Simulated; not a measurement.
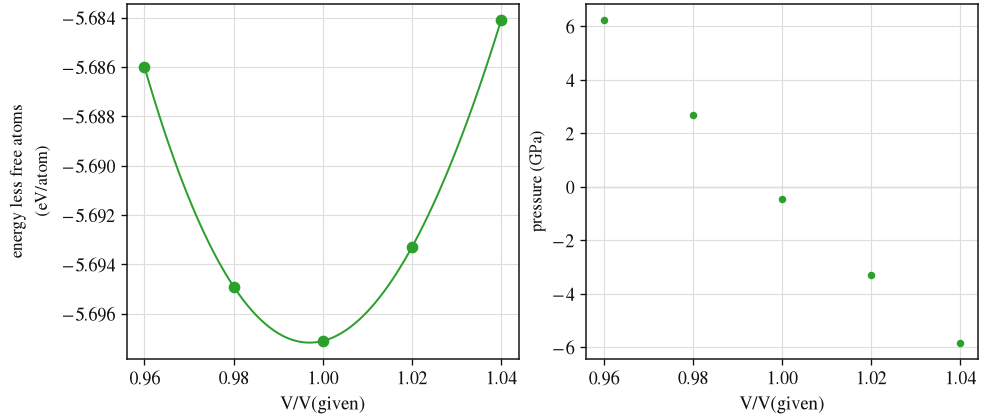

Caption: Energy less free atoms and pressure against V/V(given) for TiPd, space group Pm-3m (No. 221).

V(given) is 16.08 Å³/atom.

A third-order Birch–Murnaghan fit gives V0 = 16.03 Å³/atom, B0 = 152 GPa and B′ = 4.4. The energy less free atoms is −5.6860 eV/atom at V/V(given) 0.96 and −5.6841 eV/atom at 1.04; the lowest computed point is at V/V(given) 1.00 (−5.6971 eV/atom). The pressure falls from 6.2 GPa at V/V(given) 0.96 to −5.8 GPa at 1.04, and changes sign near 1.00.

How it was computed, with an electronic-structure code: periodic Kohn-Sham DFT of a crystal at fixed atoms, scaled to the stated factor times the given cell; pressure positive in compression, energy less spherical unpolarised free atoms. Level: PBE.

- method: all-electron LAPW
- relativity: scalar
- k mesh: 13×13×13
- occupations: Fermi–Dirac
- smearing width: 0.08 eV
- basis error target: 0.5 (meV/atom)
- nucleus: Gaussian

Cell as given: a = 3.180 Å, b = 3.180 Å, c = 3.180 Å, α = 90.00°, β = 90.00°, γ = 90.00°; 2 atoms.

Run times: 5 timed runs behind this (inputs of 2 atoms) took 25 to 35 s of wall time each (median 26 s), on one thread of Arm Neoverse V2. Launch command: `dft run input.yaml --threads 1 --pin off --max-ram 2048MiB --backend cpu --events-out ev --progress --plain --runs-dir out`. The hosts were shared, and the program was a development build.
